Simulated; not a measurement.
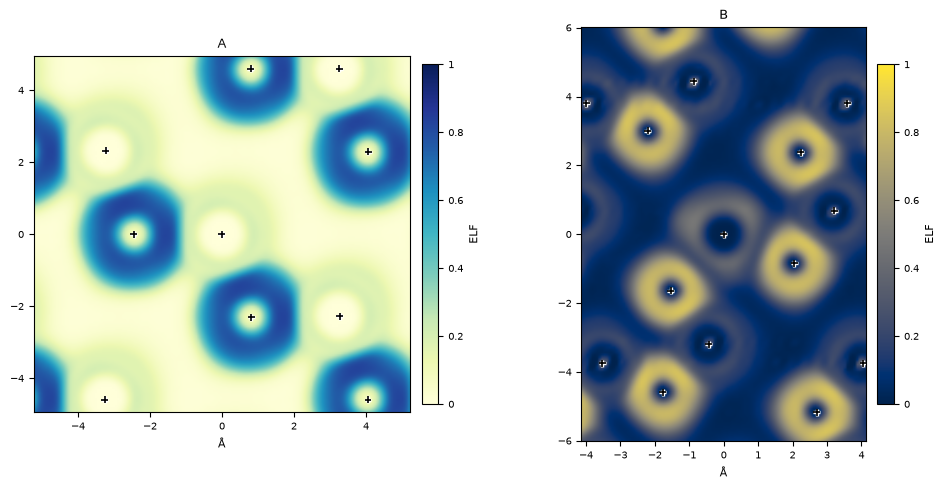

The electron localisation function of 2 systems, each on a plane through atoms (crosses mark nuclei in the plane).

Computed with DFT PBEsol, scalar-relativistic, plane waves, PAW.

System 1: Ga$_{17}$PbN$_{18}$ (cell with a defect), the (11̄0) plane of the calculation cell. Spin-polarised.

```
Pb Ga N
1.0
    -4.77420    2.75639   -5.18520
     4.77420    2.75639   -5.18520
     0.00000   -5.51277   -5.18520
Pb Ga N
1 17 18
Direct
  0.05378 0.05378 0.38711
  0.39222 0.05554 0.05284
  0.71950 0.39222 0.38887
  0.39222 0.71950 0.38887
  0.05554 0.39222 0.05284
  0.71950 0.05554 0.72555
  0.38998 0.38998 0.72331
  0.72340 0.72340 0.05673
  0.05554 0.71950 0.72555
  0.11132 0.77127 0.10461
  0.44547 0.77842 0.77881
  0.77127 0.11132 0.10461
  0.44547 0.44547 0.11175
  0.11344 0.11344 0.78649
  0.77127 0.77127 0.44465
  0.45316 0.11344 0.44677
  0.77842 0.44547 0.77881
  0.11344 0.45316 0.44677
  0.90931 0.90931 0.24265
  0.26512 0.92893 0.93314
  0.59981 0.26512 0.26226
  0.26512 0.59981 0.26226
  0.92893 0.26512 0.93314
  0.59981 0.92893 0.59846
  0.26375 0.26375 0.59709
  0.59699 0.59699 0.93032
  0.92893 0.59981 0.59846
  0.35454 0.97939 0.31272
  0.64869 0.98514 0.98202
  0.97939 0.35454 0.31272
  0.64869 0.64869 0.31848
  0.31913 0.31913 0.98652
  0.97939 0.97939 0.68787
  0.65318 0.31913 0.65246
  0.98514 0.64869 0.98202
  0.31913 0.65318 0.65246
```

System 2: Zn$_{15}$Se$_{16}$ (cell with a defect), the (010) plane of the calculation cell. Spin-polarised.

Question: Which map belongs to which system?

Answer: Panel A is system 2, Zn$_{15}$Se$_{16}$: the plane holds Zn and Se. Zn–Se (2.45 Å): the ELF is about 0.60 at the midpoint. Panel B is system 1, Ga$_{17}$PbN$_{18}$: the plane holds Pb, Ga and N. Ga–N (1.91 Å): the ELF peaks at about 0.85 in the valence shell of N, 0.6 Å from its nucleus, and is about 0.45 at the midpoint.

Cost: of two timed runs behind this (PBEsol relaxation; inputs of 31 to 36 atoms), the shorter took 46 s of wall time and the longer 3.3 min, on 8 threads of AMD EPYC 7B13 (Zen 3) or AMD EPYC 9B14 (Zen 4). Launch command: `dft run input.yaml --threads 8 --pin off --max-ram 16384MiB --backend cpu --events-out ev --progress --plain --runs-dir out`. The hosts were shared, so the times are rough. The program was a development build.
